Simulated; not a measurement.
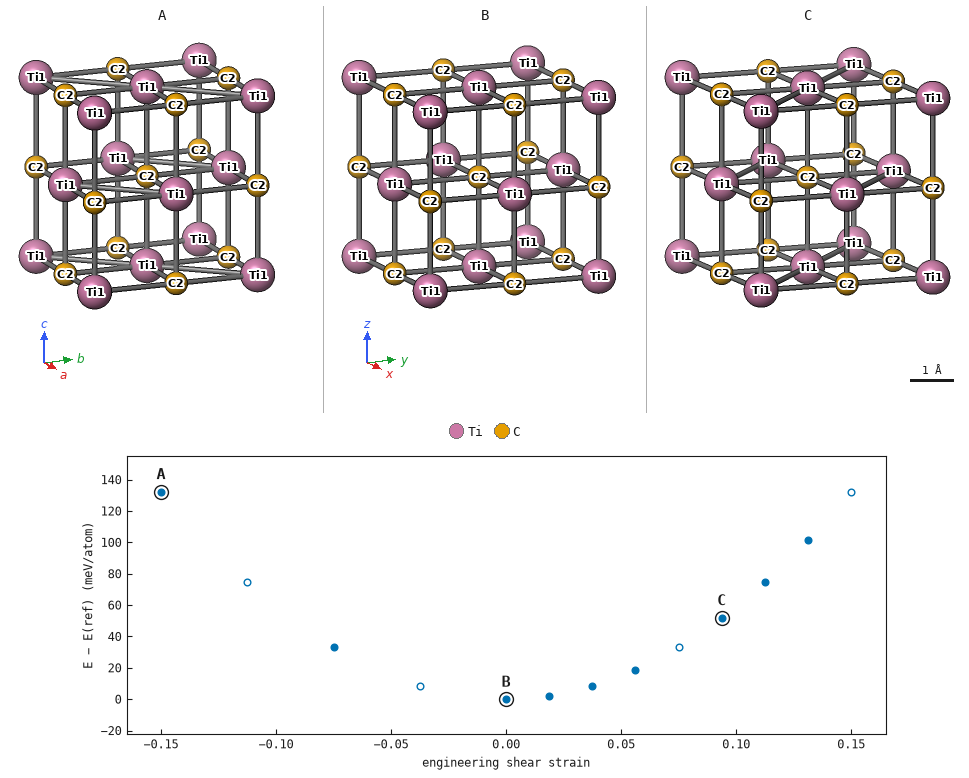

A scan of a crystal of TiC (Fm-3m): the cell is strained in shear in the xy plane, with the atoms kept at their fractional coordinates. x, y and z are the Cartesian axes of the input. The lettered frames are marked on the plot. Hollow markers are points alike by symmetry, not computed again. Style: ball-and-stick. Shown: the conventional cell (4 times the calculation's cell), slightly off an axis. Lengths and directions refer to the drawn axes.

All numbers below come from DFT r2SCAN, scalar-relativistic, plane waves, PAW. Set-up: plane-wave cutoff 500 eV; k-point mesh 18 × 18 × 18; occupations gaussian; smearing width 0.15 eV; no spin polarisation. Energies (free energies at the smearing named) are counted from the cell as listed in its source, which wasn't relaxed.

> Read off the main features of the energy profile.

The lowest computed point lies at the strain 0.00 (0.0 meV/atom). The distortion takes the space group from Fm-3m to Immm. At the strain −0.15 the cell of the drawing goes a 4.328 → 4.340 Å, b 4.328 → 4.340 Å, γ 90.0° → 98.6°.

Timing: 9 of the runs behind this (r2SCAN single point; inputs of 2 atoms) needed 15 to 33 s of wall time each (median 26 s), on one thread of AMD EPYC 7R43 (Zen 3) or Intel Xeon at 2.5 GHz (Skylake/Cascade Lake). The hosts were shared, so the times are rough. The program was a development build.
